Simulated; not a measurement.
## What a change does: single-point calculation on NiS2

System: NiS2 (Pa-3, 12 atoms in the cell).
Method of run 1: DFT, PBE, PAW, plane waves, scalar-relativistic, spin-polarised.

The structure derives from an entry of the Crystallography Open Database. Text and figures count atoms from 1; the logs count them from 0 in places.

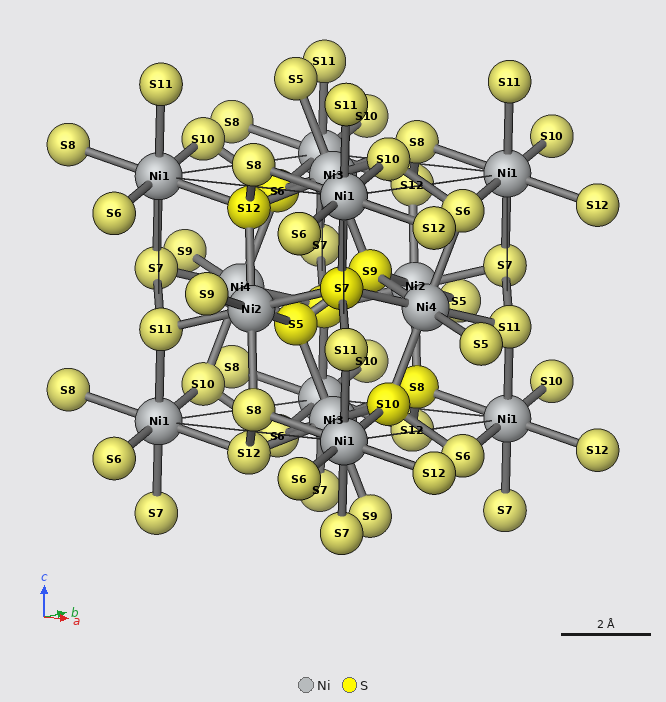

Figure 1. The input geometry (ball-and-stick view of the cell of the calculation, seen at an oblique angle; neighbours outside the cell are drawn fainter; atoms are numbered from 1 in the order of the input). Near neighbours in the crystal (not all of them lie inside the picture): Ni has 6 S at 2.35 Å; S has 3 Ni at 2.35 Å and 1 S at 2.06 Å.

## Input file, run 1
```yaml
crystal:
  lattice:
    - [5.5852, 0.0, 0.0]
    - [0.0, 5.5852, 0.0]
    - [0.0, 0.0, 5.5852]
  atoms:
    - { symbol: Ni, position: [0.0, 0.0, 0.0], spin: 2.0 }
    - { symbol: Ni, position: [0.5, 0.0, 0.5], spin: 2.0 }
    - { symbol: Ni, position: [0.5, 0.5, 0.0], spin: 2.0 }
    - { symbol: Ni, position: [0.0, 0.5, 0.5], spin: 2.0 }
    - { symbol: S, position: [0.3935, 0.3935, 0.3935] }
    - { symbol: S, position: [0.1065, 0.6065, 0.8935] }
    - { symbol: S, position: [0.8935, 0.1065, 0.6065] }
    - { symbol: S, position: [0.6065, 0.8935, 0.1065] }
    - { symbol: S, position: [0.6065, 0.6065, 0.6065] }
    - { symbol: S, position: [0.8935, 0.3935, 0.1065] }
    - { symbol: S, position: [0.1065, 0.8935, 0.3935] }
    - { symbol: S, position: [0.3935, 0.1065, 0.8935] }
magnetization:
  spin_polarized: true
hamiltonian:
  xc: pbe
  pseudopotentials: { kind: paw }
basis:
  ecutwfc: 420
kpoints:
  mp_grid: { grid: [3, 3, 3] }
scf:
  occupations: { method: fermi_dirac, width: 0.02 }
  lower_state_search: "off"
output:
  forces: true
  stress: true
  write_density: true
  write_potential: true
  elf: true
  volumetric_format: npy
```

Launched with:
```bash
dft run input.yaml --threads 4 --pin off --max-ram 9216MiB --backend cpu --events-out ev --progress --plain --runs-dir out
```

Hardware: 4 threads of Arm Neoverse V1, 24 GiB of memory available, shared host.

## Output, shortened to warnings, some set-up lines, iterations and results (run 1)
```
Basis set: ecut = 420 eV, 3407 PW (Γ), exchange–correlation on 80×80×80 points (8 copies of the dense FFT grid, shifted against one another)
Symmetry: 24 space group operations
k-points: 4 of 27
Initial density: superposition of atomic densities (chi_scale 0.1, normalization cell, long waves kept (reshape's long-wave potential 0.00 eV rms))
[...]
SCF iter   1: F=—  HF=-30583.051751 eV  |F-HF|=—  |Δ(HF+E_count)|=         —  Δρ=1.99e-1 (↑4.06e-2 ↓1.99e-1)  dr2=5.06e1  dr2_m=2.09e1  M=1.170 μB ∫|m|=1.620 μB  β_m=0.30  …
SCF iter   2: F=—  HF=-30579.032808 eV  |F-HF|=—  |Δ(HF+E_count)|=    4.02e0  Δρ=9.08e-2 (↑9.08e-2 ↓3.82e-2)  dr2=1.03e1  dr2_m=2.70e0  M=6.349 μB ∫|m|=6.446 μB  β_m=0.30  …
SCF iter   3: F=—  HF=-30577.592373 eV  |F-HF|=—  |Δ(HF+E_count)|=    1.44e0  Δρ=8.15e-2 (↑6.41e-2 ↓8.15e-2)  dr2=2.82e0  dr2_m=8.04e0  M=4.532 μB ∫|m|=4.673 μB  β_m=0.30  …
SCF iter   4: F=—  HF=-30577.767926 eV  |F-HF|=—  |Δ(HF+E_count)|=   1.76e-1  Δρ=5.32e-2 (↑5.32e-2 ↓5.30e-2)  dr2=1.15e0  dr2_m=4.20e0  M=4.492 μB ∫|m|=4.628 μB  β_m=0.65  …
SCF iter   5: F=—  HF=-30578.940894 eV  |F-HF|=—  |Δ(HF+E_count)|=    1.17e0  Δρ=6.26e-2 (↑1.31e-2 ↓6.26e-2)  dr2=7.20e0  dr2_m=1.04e0  M=3.361 μB ∫|m|=3.457 μB  β_m=0.47  …
[... 33 lines ...]
SCF iter  39: F=—  HF=-30578.204947 eV  |F-HF|=—  |Δ(HF+E_count)|=   3.95e-6  Δρ=1.57e-5 (↑1.57e-5 ↓8.24e-6)  dr2=1.63e-7  dr2_m=2.17e-7  M=0.662 μB ∫|m|=0.690 μB  …
SCF iter  40: F=—  HF=-30578.204947 eV  |F-HF|=—  |Δ(HF+E_count)|=   4.59e-8  Δρ=8.10e-7 (↑5.06e-7 ↓8.10e-7)  dr2=3.74e-10  dr2_m=6.39e-10  M=0.662 μB ∫|m|=0.690 μB  …
SCF iter  41: F=-30578.204947 eV  HF=-30578.204947 eV  |F-HF|=1.09e-11  |Δ(HF+E_count)|=  2.84e-10  Δρ=9.33e-8 (↑9.33e-8 ↓3.20e-8)  dr2=1.48e-11  dr2_m=3.23e-12  M=0.662 μB …
SCF iter  42: F=-30578.204947 eV  HF=-30578.204947 eV  |F-HF|=7.28e-12  |Δ(HF+E_count)|=    0.00e0  Δρ=9.69e-8 (↑9.69e-8 ↓3.26e-8)  dr2=1.64e-11  dr2_m=3.14e-12  M=0.662 μB …
SCF 1 converged in 42 iterations: F = -30578.204947 eV  dr2 = 1.64e-11
SCF converged after 42 iterations
Magnetization: 0.6624 μB (60.3312 up, 59.6688 down)
Absolute magnetization: 0.6896 μB (∫|ρ↑−ρ↓|, with the PAW one-centre terms)
Spin contamination: 0.0023 ħ² per cell (⟨S²⟩ above its minimum at these occupations)
Per-site moments (μB) at R_I (Å): [(0.12462531880376115, 0.970721354221958), (0.12462531880376117, 0.970721354221958), (0.12462531880376095, 0.970721354221958), (0.12462531880376111, 0.970721354221958), (0.012314120820077438, 0.8499686605997308), (0.012314120820077313, 0.8499686605997309), …
Free energy (F): -30578.204947 eV
Harris-Foulkes:  -30578.204947 eV  (|F-HF|=7.28e-12)
Internal energy: -30578.189204 eV  (E = F + TS)
E sigma→0 (E₀):  -30578.197075 eV
Entropy (-TS):   -0.015743 eV (-1.312 meV/atom)
Fermi energy:    11.637360 eV
--- Per-component energies (eV) ---
  E_band       = -1439.532382
  E_kinetic    = 1989.980958
  E_local      = -19543.279735  (includes V_loc(G=0)·N_el)
  E_nonlocal   = 2788.935541
  E_hartree    = 8312.818337
  E_xc         = -1116.501097
  E_vxc        = -1138.259831  (∫ρ·V_xc dr)
  E_paw        = -11333.269742  (= ΣΔE_a)
  E_vpaw       = -2162.548483  (= ΣTr[D̂ρ^β])
  E_aug_tail   = 0.001940  (compensation charges beyond the density's cutoff)
  E_ewald      = -11676.875405
  E_smearing   = -0.015743  (= −TS)
  E_closure    = -0.000000  (closes the sum)
  Σ components = -30578.204947   (vs F -30578.204947, Δ=0.00e0)
--- Forces (eV/Å), atoms counted from 1 ---
  atom   1  Ni     0.00000000    -0.00000000     0.00000000
  atom   2  Ni     0.00000000    -0.00000000    -0.00000000
  atom   3  Ni     0.00000000    -0.00000000    -0.00000000
  atom   4  Ni     0.00000000    -0.00000000     0.00000000
  atom   5  S     -0.24840950    -0.24840950    -0.24840950
  atom   6  S      0.24840950     0.24840950    -0.24840950
  atom   7  S     -0.24840950     0.24840950     0.24840950
  atom   8  S      0.24840950    -0.24840950     0.24840950
  atom   9  S      0.24840950     0.24840950     0.24840950
  atom  10  S     -0.24840950    -0.24840950     0.24840950
  atom  11  S      0.24840950    -0.24840950    -0.24840950
  atom  12  S     -0.24840950     0.24840950    -0.24840950
  max |Σ_I F_I| component: 1.39e-16 eV/Å
--- Stress (GPa, compression-positive) ---
        3.016616       0.000000       0.000000
        0.000000       3.016616       0.000000
        0.000000       0.000000       3.016616
  P = ⅓ Tr σ = 3.0166 GPa (30.166 kbar)
```

The input of run 2 differs as follows (lines with − go, lines with + come):
```diff
+  algorithm: density_mixing
+  mixing: { spin_hold: "off" }
```

Predict how the results change.

The energy is the same within 0.01 meV per atom. The SCF takes 74 iterations against 42. On the same kind of shared host run 2 took about 0.65 times as long.

## Output, shortened to warnings, some set-up lines, iterations and results (run 2)
```
Basis set: ecut = 420 eV, 3407 PW (Γ), exchange–correlation on 80×80×80 points (8 copies of the dense FFT grid, shifted against one another)
Symmetry: 24 space group operations
k-points: 4 of 27
Initial density: superposition of atomic densities (chi_scale 0.1, normalization cell, long waves kept (reshape's long-wave potential 0.00 eV rms))
[...]
SCF iter   1: F=—  HF=-30583.115071 eV  |F-HF|=—  |Δ(HF+E_count)|=         —  Δρ=1.96e-1 (↑3.84e-2 ↓1.96e-1)  dr2=5.09e1  dr2_m=2.00e1  M=1.180 μB ∫|m|=1.560 μB  β_m=0.30  …
SCF iter   2: F=—  HF=-30579.454189 eV  |F-HF|=—  |Δ(HF+E_count)|=    3.66e0  Δρ=7.58e-2 (↑7.58e-2 ↓3.46e-2)  dr2=7.26e0  dr2_m=1.67e0  M=4.593 μB ∫|m|=4.653 μB  β_m=0.29  …
SCF iter   3: F=—  HF=-30578.360372 eV  |F-HF|=—  |Δ(HF+E_count)|=    1.09e0  Δρ=6.12e-2 (↑3.29e-2 ↓6.12e-2)  dr2=3.88e0  dr2_m=3.16e0  M=3.551 μB ∫|m|=3.603 μB  β_m=0.35  …
SCF iter   4: F=—  HF=-30578.038894 eV  |F-HF|=—  |Δ(HF+E_count)|=   3.21e-1  Δρ=1.85e-2 (↑1.85e-2 ↓9.65e-3)  dr2=3.26e-1  dr2_m=2.06e-1  M=3.986 μB ∫|m|=4.038 μB  β_m=0.54  …
SCF iter   5: F=—  HF=-30578.040163 eV  |F-HF|=—  |Δ(HF+E_count)|=   1.27e-3  Δρ=5.03e-3 (↑3.99e-3 ↓5.03e-3)  dr2=1.03e-1  dr2_m=8.48e-4  M=3.935 μB ∫|m|=3.987 μB  β_m=0.66  …
[... 65 lines ...]
SCF iter  71: F=-30578.204892 eV  HF=-30578.204952 eV  |F-HF|=6.07e-5  |Δ(HF+E_count)|=   6.26e-5  Δρ=1.14e-4 (↑1.14e-4 ↓9.75e-5)  dr2=5.86e-5  dr2_m=4.75e-7  M=0.662 μB …
SCF iter  72: F=-30578.204939 eV  HF=-30578.204947 eV  |F-HF|=8.53e-6  |Δ(HF+E_count)|=   4.85e-6  Δρ=4.44e-5 (↑3.64e-5 ↓4.44e-5)  dr2=8.51e-6  dr2_m=4.58e-8  M=0.662 μB …
SCF iter  73: F=-30578.204947 eV  HF=-30578.204947 eV  |F-HF|=3.41e-8  |Δ(HF+E_count)|=   9.49e-7  Δρ=4.22e-6 (↑4.22e-6 ↓3.63e-6)  dr2=5.00e-8  dr2_m=1.15e-8  M=0.662 μB …
SCF iter  74: F=-30578.204947 eV  HF=-30578.204947 eV  |F-HF|=1.50e-9  |Δ(HF+E_count)|=   4.80e-8  Δρ=1.17e-6 (↑9.26e-7 ↓1.17e-6)  dr2=5.87e-9  dr2_m=1.26e-10  M=0.662 μB …
SCF 1 converged in 74 iterations: F = -30578.204947 eV  dr2 = 5.87e-9
SCF converged after 74 iterations
Magnetization: 0.6624 μB (60.3312 up, 59.6688 down)
Absolute magnetization: 0.6896 μB (∫|ρ↑−ρ↓|, with the PAW one-centre terms)
Spin contamination: 0.0023 ħ² per cell (⟨S²⟩ above its minimum at these occupations)
Per-site moments (μB) at R_I (Å): [(0.12462599900042205, 0.970721354221958), (0.12462599900042214, 0.970721354221958), (0.12462599900042234, 0.970721354221958), (0.12462599900042223, 0.970721354221958), (0.012313988935315533, 0.8499686605997308), (0.012313988935315733, 0.8499686605997309), …
Free energy (F): -30578.204947 eV
Harris-Foulkes:  -30578.204947 eV  (|F-HF|=1.50e-9)
Internal energy: -30578.189204 eV  (E = F + TS)
E sigma→0 (E₀):  -30578.197075 eV
Entropy (-TS):   -0.015743 eV (-1.312 meV/atom)
Fermi energy:    11.637354 eV
--- Per-component energies (eV) ---
  E_band       = -1439.533204
  E_kinetic    = 1989.980458
  E_local      = -19543.289981  (includes V_loc(G=0)·N_el)
  E_nonlocal   = 2788.937898
  E_hartree    = 8312.827258
  E_xc         = -1116.500719
  E_vxc        = -1138.259347  (∫ρ·V_xc dr)
  E_paw        = -11333.270652  (= ΣΔE_a)
  E_vpaw       = -2162.548269  (= ΣTr[D̂ρ^β])
  E_aug_tail   = 0.001940  (compensation charges beyond the density's cutoff)
  E_ewald      = -11676.875405
  E_smearing   = -0.015743  (= −TS)
  E_closure    = -0.000000  (closes the sum)
  Σ components = -30578.204947   (vs F -30578.204947, Δ=0.00e0)
--- Forces (eV/Å), atoms counted from 1 ---
  atom   1  Ni     0.00000000    -0.00000000    -0.00000000
  atom   2  Ni     0.00000000    -0.00000000     0.00000000
  atom   3  Ni     0.00000000     0.00000000    -0.00000000
  atom   4  Ni     0.00000000     0.00000000    -0.00000000
  atom   5  S     -0.24840936    -0.24840936    -0.24840936
  atom   6  S      0.24840936     0.24840936    -0.24840936
  atom   7  S     -0.24840936     0.24840936     0.24840936
  atom   8  S      0.24840936    -0.24840936     0.24840936
  atom   9  S      0.24840936     0.24840936     0.24840936
  atom  10  S     -0.24840936    -0.24840936     0.24840936
  atom  11  S      0.24840936    -0.24840936    -0.24840936
  atom  12  S     -0.24840936     0.24840936    -0.24840936
  max |Σ_I F_I| component: 3.05e-16 eV/Å
--- Stress (GPa, compression-positive) ---
        3.016728       0.000000       0.000000
        0.000000       3.016728       0.000000
        0.000000       0.000000       3.016728
  P = ⅓ Tr σ = 3.0167 GPa (30.167 kbar)
```

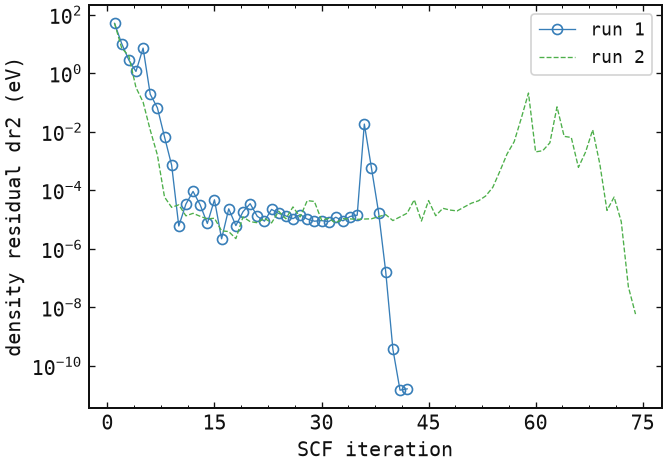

Figure 2. Convergence of the two runs: density residual dr2 against the SCF iteration. Run 1 takes 42 iterations in all, and run 2 takes 74.

## The two runs side by side

| quantity | run 1 | run 2 |
| --- | --- | --- |
| outcome | converged | converged |
| free energy per atom (eV) | −2548.1837 | −2548.1837 |
| energy per atom, smearing taken to zero (eV) | −2548.1831 | −2548.1831 |
| net moment of the cell (μB) | 0.66 | 0.66 |
| absolute moment of the cell (μB) | 0.69 | 0.69 |
| pressure (GPa) | 3.02 | 3.02 |
| largest force (eV/Å) | 0.430 | 0.430 |
| SCF iterations | 42 | 74 |
| irreducible k-points | 4 | 4 |
| plane waves at Γ | 3407 | 3407 |
| wall time (shared host) | 30 s | 20 s |
